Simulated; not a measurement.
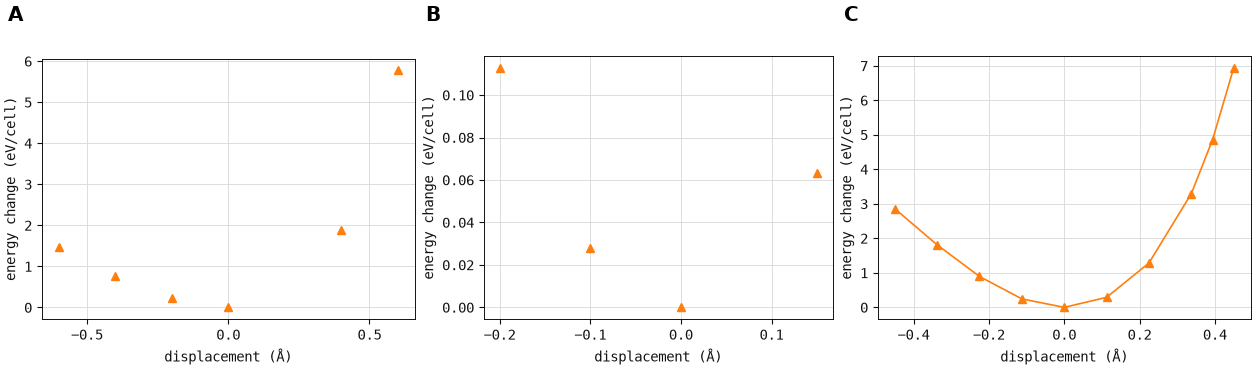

Each panel shows the energy change against displacement for one of these solids: BN, P6_3/mmc (No. 194), 9.3 Å³/atom, direction [0.70711, -0.70711, 0.0], moved atom 3; InGaN₂, P3m1 (No. 156), 13.5 Å³/atom, direction [0.0, 0.0, 1.0], moved atom 4; ScAl₂, Fd-3m (No. 227), 18.0 Å³/atom, direction [0.70711, -0.70711, 0.0], moved atom 1.

Calculation: one atom of a crystal moved along a line, all else fixed, by plane-wave density functional theory with PAW datasets, free energies less that of the undisturbed cell, pressure positive in compression; scalar-relativistic. Level: r2SCAN, no spin polarisation.

Which panel belongs to which solid?

Answer. A is InGaN₂ (energy change from 0.00 eV/cell to 5.77 eV/cell); B is ScAl₂ (energy change from 0.0000 eV/cell to 0.1128 eV/cell); C is BN (energy change from 0.00 eV/cell to 6.94 eV/cell).

For BN, limits of the calculation: atoms far too close at some points of the scan.

Time and hardware: 20 of the runs behind this (r2SCAN single point; inputs of 4 to 6 atoms) needed 2.9 to 70 s of wall time each (median 17 s), on 1 to 2 threads of various AMD EPYC, Arm Neoverse and Intel Xeon processors. The hosts were shared with other jobs. The program was a development build.
